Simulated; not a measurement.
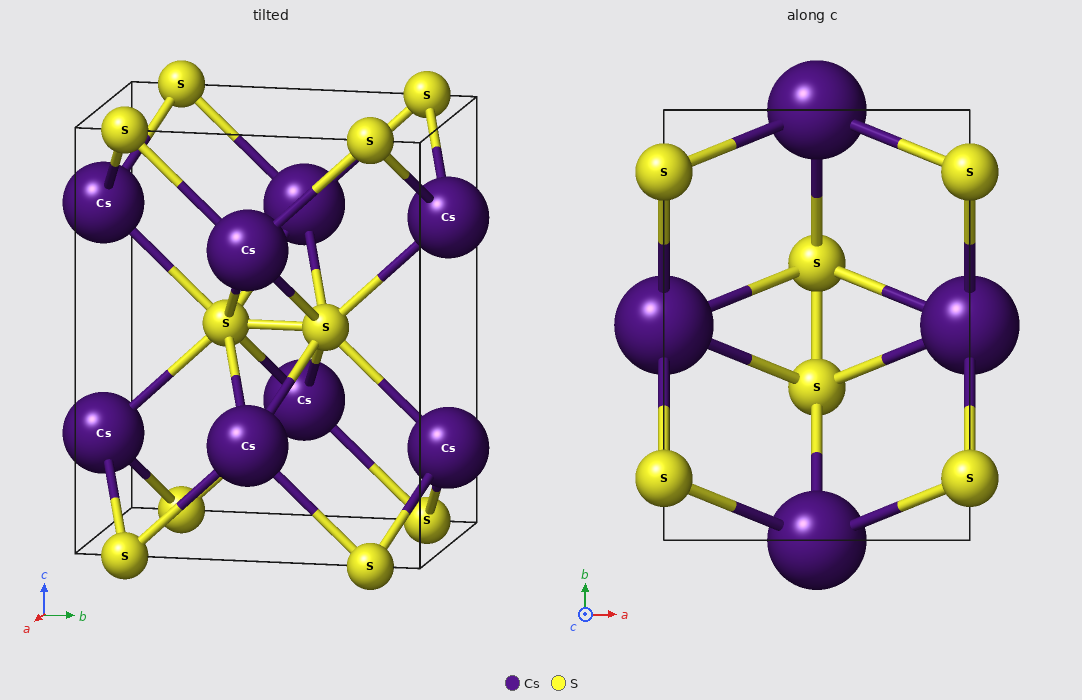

The figure gives a ball-and-stick picture of the atoms, viewed slightly off an axis and along the c axis. One conventional unit cell is outlined, and atoms on its boundary appear in each equivalent place. Cell: a = 5.26 Å, b = 7.40 Å, c = 9.06 Å, α = 90.00°, β = 90.00°, γ = 90.00°.

Origin of the cell: a structure as deposited in the Crystallography Open Database. Earlier steps of the study may have refined or changed the cell and positions. It was run through an electronic-structure code as a DFT input.

Characterise what is shown.

Answer. Formula: CsS. The symmetry is that of Immm (No. 71), on a body-centred orthorhombic lattice. The cell has 8 atoms, namely 4 Cs, 4 S. Cs is linked to six S at about 3.5 to 3.6 Å. Around each S lie six Cs and one S (about 3.5 to 3.6 Å to Cs, 2.1 Å to S). With all bonds counted the structure is a three-dimensional framework. Leaving out the bonds to Cs, what remains is separate S2 groups.

The calculation used DFT PBE, scalar-relativistic, plane waves, PAW, with a kinetic-energy cutoff of 420 eV, k-points about 0.24 Å⁻¹ apart, Gaussian smearing of 0.02 eV, no spin polarisation.

Classify it as metallic or gapped, with the value.

Answer. A semiconductor at this level, with a gap of 1.70 eV, indirect.

Give the Bader charge of each element.

Answer. Cs +0.78 e; S -0.78 e.

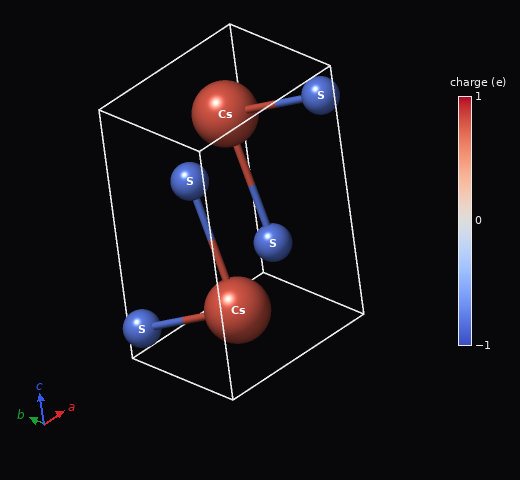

The atoms coloured by those charges. The run's cell of 4 atoms is drawn in a reduced setting, so axes and origin can differ from the first picture.

Is this the optimised geometry for these settings?

Answer. Yes. All forces vanish to within 0.01 eV/Å. The pressure is 0.0 GPa, close to zero.

Cost: the PBE single point behind this (4 atoms in its input) took 56 s on one thread (processor not recorded). The program was a development build.
